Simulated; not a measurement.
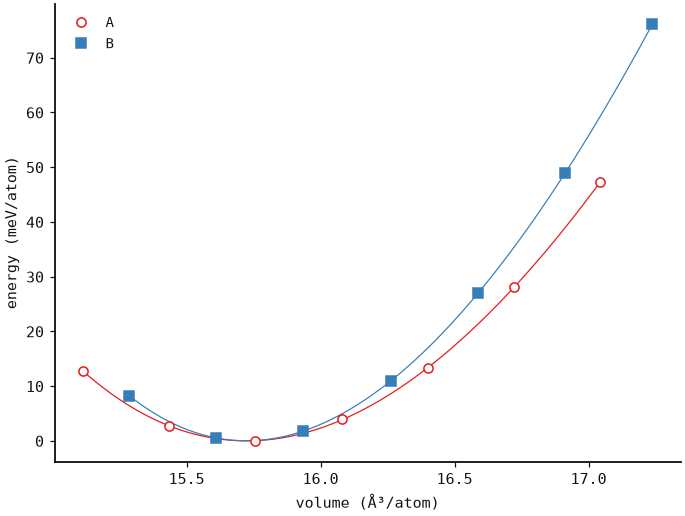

The figure compares two calculations of the energy against volume, each curve from its own zero. The first is for TiPt, space group Pm-3m (No. 221).

The cell holds 2 atoms.

Method: plane-wave DFT, no spin polarisation; energies at scaled volumes of the given cell, shape and fractions fixed, counted from the fit's minimum, third-order Birch-Murnaghan fit. Level: HSE06.

```tsv
setting	value
k mesh	6×6×6
occupations	Fermi–Dirac
smearing width	0.05 eV
potentials	built-in PAW
wave cutoff	420 eV
density cutoff	1680 eV
```

In the second, Pt is replaced by Pd on all its sites, which gives TiPd in the same structure.

> Which of A and B is the second calculation, and what did the change do?

A. The equilibrium volume hardly changes (15.72 and 15.72 Å³/atom) and the bulk modulus falls from 204 to 160 GPa (−22 %).

For TiPt, limits of the calculation: spin-orbit coupling left out, heavy elements.

V0 and the bulk modulus come from third-order Birch–Murnaghan fits.

Time and hardware: of two timed runs behind this (HSE06 equation of state; inputs of 2 atoms), the shorter took 2.5 min of wall time and the longer 2.8 min, on 2 threads of AMD EPYC 7R13 (Zen 3). The hosts were shared, and the program was a development build.
